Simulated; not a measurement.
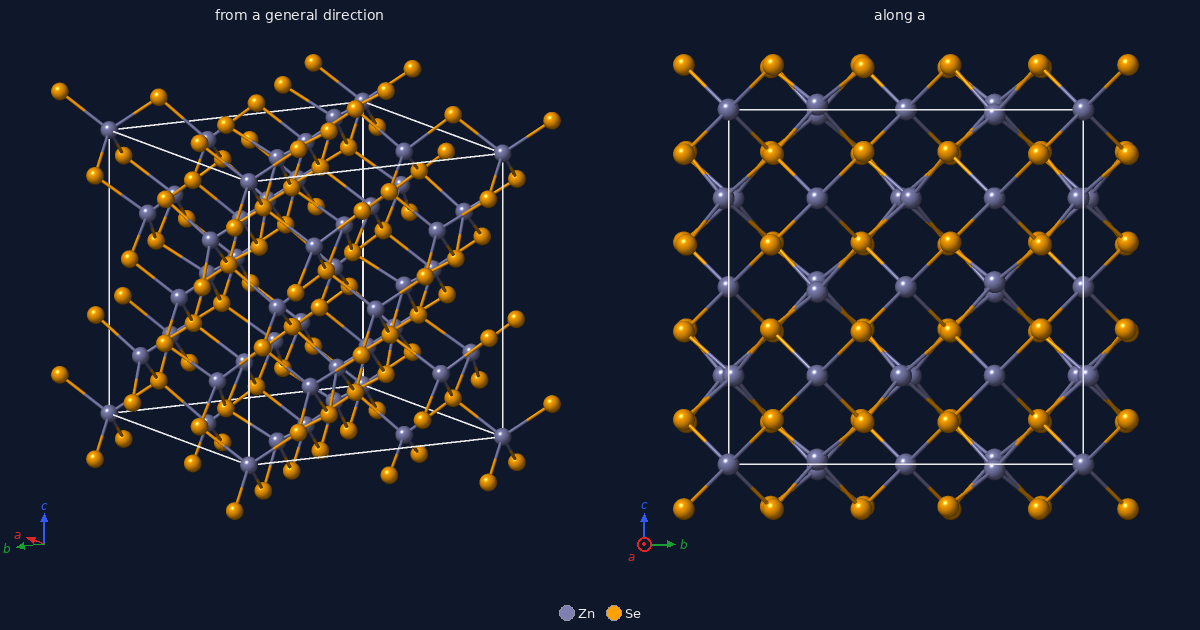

The crystal in a ball-and-stick representation, seen from a general direction and along the a axis. The wireframe shows the conventional unit cell. A few atoms beyond the faces are included.

The lattice constants are a = 11.46 Å, b = 11.46 Å, c = 11.46 Å, α = 90.00°, β = 90.00°, γ = 90.00°.

Bonds shown: Se–Zn up to 3.11 Å (cut-off distances).

The composition is Zn₇Se₈.

Question: What are the crystal system and the lattice centring?

Answer: Face-centred cubic.

Question: What does the coordination shell of Zn look like?

Answer: Four Se in a distorted tetrahedral arrangement at about 2.4 to 2.6 Å.

Question: Does the bonding give isolated units, chains, sheets or a framework?

Answer: The bonds build a three-dimensional framework.

Starting structure: a structure listed in the Materials Project, repeated into a supercell with a point defect put in. The atoms were relaxed in a fixed cell with DFT PBE, scalar-relativistic, plane waves, PAW.

Cost: the PBE relaxation behind this (15 atoms in its input) took 7.9 s of wall time on 8 threads of Arm Neoverse V2, with a peak memory of 1 GiB. The host was shared with other jobs. The program was a development build.
